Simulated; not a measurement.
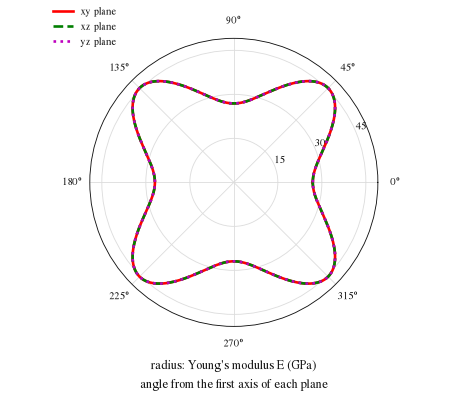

**Figure.** Young's modulus as a function of direction in the xy, xz and yz planes for CdSe, space group F-43m (No. 216).

Over all directions E runs from 27 to 59 GPa, a ratio of 2.2. E is 27 GPa along x, y and z alike, and 59 GPa along the body diagonal x + y + z. The Hill averages are K = 45 GPa and G = 16 GPa; K/G = 2.80.

Computed with an electronic-structure code: plane-wave DFT, no spin polarisation; elastic constants in Voigt order on the axes of the given cell. Level: PBEsol.

```tsv
setting	value
k mesh	6×6×6
occupations	fixed
potentials	built-in PAW
wave cutoff	420 eV
density cutoff	1680 eV
program settings	xc grid level 2, xc grid task forces
```

Structure:
```
CELL_PARAMETERS angstrom
0.00000 3.07027 3.07027
3.07027 0.00000 3.07027
3.07027 3.07027 0.00000
ATOMIC_POSITIONS crystal
Cd 0.00000 0.00000 0.00000
Se 0.25000 0.25000 0.25000
```

Input file:
```
crystal:
  lattice:
    - [0.0, 3.0702711986, 3.0702711986]
    - [3.0702711986, 0.0, 3.0702711986]
    - [3.0702711986, 3.0702711986, 0.0]
  atoms:
    - { symbol: Cd, position: [0.0, 0.0, 0.0] }
    - { symbol: Se, position: [0.25, 0.25, 0.25] }
hamiltonian:
  xc: pbesol
  pseudopotentials: { kind: paw }
kpoints:
  mp_grid: { grid: [6, 6, 6] }
scf:
  occupations: { method: fixed }
output:
  forces: true
  stress: true
elastic:
  mode: relaxed_ion
  stencil: two_point
```

Command:
```bash
dft run input.yaml --threads 2 --pin off --max-ram 5632MiB --backend cpu --events-out ev --progress --plain --runs-dir out
```

The PBEsol elastic-constant run behind this (2 atoms in its input) took 41 s (wall time) on 2 threads of Intel Xeon at 2.5 GHz (Skylake/Cascade Lake), with a peak memory of 0.43 GiB. The host was shared, and the program was a development build.
